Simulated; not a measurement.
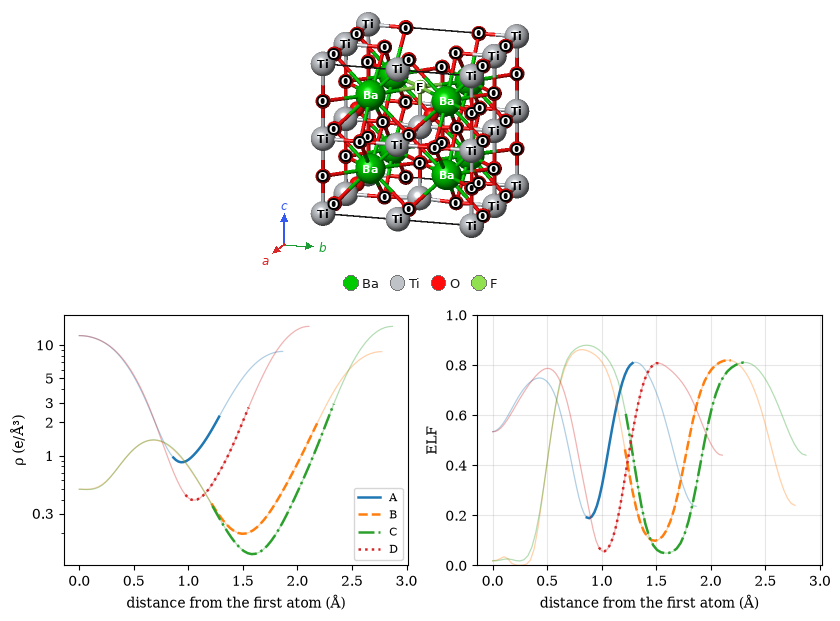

The picture shows: Ba$_{8}$Ti$_{8}$O$_{22}$F (cell charge −1, with a compensating background) (cell with a defect). Valence pseudo-density and ELF along straight lines between neighbouring atoms. Thin, pale parts lie inside the atomic spheres. The structure is drawn too.

Computed without spin polarisation; PAW files of the earlier set (soft_1).

Level of theory: DFT PBE, scalar-relativistic, plane waves, PAW.

In a PAW calculation such maps are meaningful between the atoms, not at the nuclei.

```xyz
39
Lattice="8.0146 0.0000 0.0000 0.0000 8.0146 0.0000 0.0000 0.0000 8.0146" Properties=species:S:1:pos:R:3 pbc="T T T"
Ba    1.9761    1.9508    2.0315
Ti    0.0135    0.0000    8.0135
O     2.0021    0.0000    8.0090
O     0.0418    2.0369    8.0108
O     8.0144    0.0000    2.0004
Ba    1.9750    1.9528    5.9764
Ti    8.0133    0.0000    4.0079
O     2.0049    0.0000    4.0100
O     0.0003    2.0068    4.0113
O     0.0003    0.0000    6.0127
Ba    1.9761    6.0638    2.0315
Ti    7.9154    4.0073    8.0083
F     3.9799    4.0073    6.0366
O     0.0418    5.9777    8.0108
O     0.0497    4.0073    1.9778
Ba    1.9750    6.0618    5.9764
Ti    0.0175    4.0073    4.0067
O     2.0284    4.0073    4.0194
O     0.0003    6.0078    4.0113
O     0.0543    4.0073    6.0503
Ba    6.0424    1.9500    2.0319
Ti    3.9867    0.0000    8.0063
O     6.0053    0.0000    8.0087
O     3.9457    2.0719    7.9956
O     4.0071    0.0000    1.9955
Ba    6.0369    1.9542    5.9847
Ti    4.0100    0.0000    4.0115
O     6.0110    0.0000    4.0118
O     4.0106    2.0266    4.0155
O     4.0056    0.0000    6.0137
Ba    6.0424    6.0646    2.0319
Ti    4.1078    4.0073    0.1229
O     5.9975    4.0073    0.0107
O     3.9457    5.9427    7.9956
O     3.9651    4.0073    1.9818
Ba    6.0369    6.0604    5.9847
Ti    4.0005    4.0073    3.8938
O     5.9965    4.0073    4.0115
O     4.0106    5.9880    4.0155
```

### Which curve belongs to which contact (Ba–F, Ba–O, Ti–F and Ti–O)? The first atom named is at distance zero.

Curve A: Ti–O (1.86 Å): the density is about 0.87 e/Å³ at the midpoint; the ELF peaks at about 0.80 in the valence shell of O, 0.6 Å from its nucleus, and is about 0.20 at the midpoint: no localised pair shows between them. Curve B: Ba–O (2.77 Å): the density is about 0.22 e/Å³ at the midpoint; the ELF is about 0.15 at the midpoint: a largely ionic contact. Curve C: Ba–F (2.87 Å): ρ at the midpoint is about 0.16 e/Å³, with its minimum of 0.13 e/Å³ about 1.6 Å from Ba; the ELF is about 0.10 at the midpoint (a largely ionic contact). Curve D: Ti–F (2.10 Å): the density is about 0.4 e/Å³ at the midpoint; the ELF peaks at about 0.80 in the valence shell of F, 0.6 Å from its nucleus, and drops to about 0.05 between the two atoms; no localised pair shows between them.

Run time: the PBE relaxation behind this (39 atoms in its input) needed 74 s on 4 threads of AMD EPYC 7R43 (Zen 3), with a peak memory of 2.6 GiB. Command: `dft run input.yaml --threads 4 --pin off --max-ram 10240MiB --backend cpu --events-out ev --progress --plain --runs-dir out`. The host was shared, and the program was a development build.
